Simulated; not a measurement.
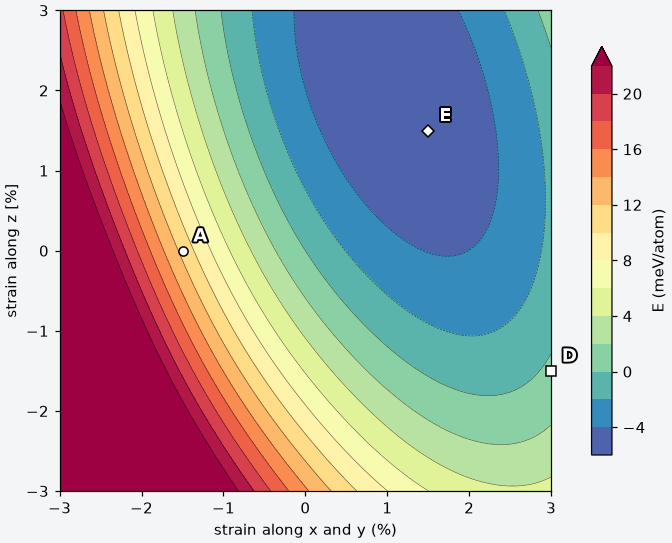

MgI₂ (P-3m1, No. 164; 3 atoms in the cell). 
- The cell is strained homogeneously, by one strain along x and y and another along z, with fractional coordinates fixed (x along [1 0 0], z along [0 0 1] of the conventional cell).
- Coordinates scanned: (1) strain along x and y; (2) strain along z.
- The grid has 5 × 5 points.
- Energies are in meV/atom, from the unstrained cell.
- The reference cell is the one listed in the database, not relaxed at this level.
- These are results of DFT PBE, scalar-relativistic, plane waves, PAW, not measurements. Settings: cutoff 420 eV, k-mesh 6×6×4 in the order of the run's cell vectors, gaussian smearing 0.05 eV, no spin polarisation.

The picture shows filled contours, one colour for all values above the top of the scale, lettered points. Between grid points the surface is interpolated.

**Is D the lowest point of the computed grid?**

No. D lies 6.0 meV/atom above the lowest grid point, which is at strain along x and y = 1.5 %, strain along z = 1.5 %.

**What kind of point is each of A, E: minimum, saddle, maximum or slope?**

A: on a slope; E: minimum. (In these two coordinates alone; a stationary point may lie a little off the grid point.)
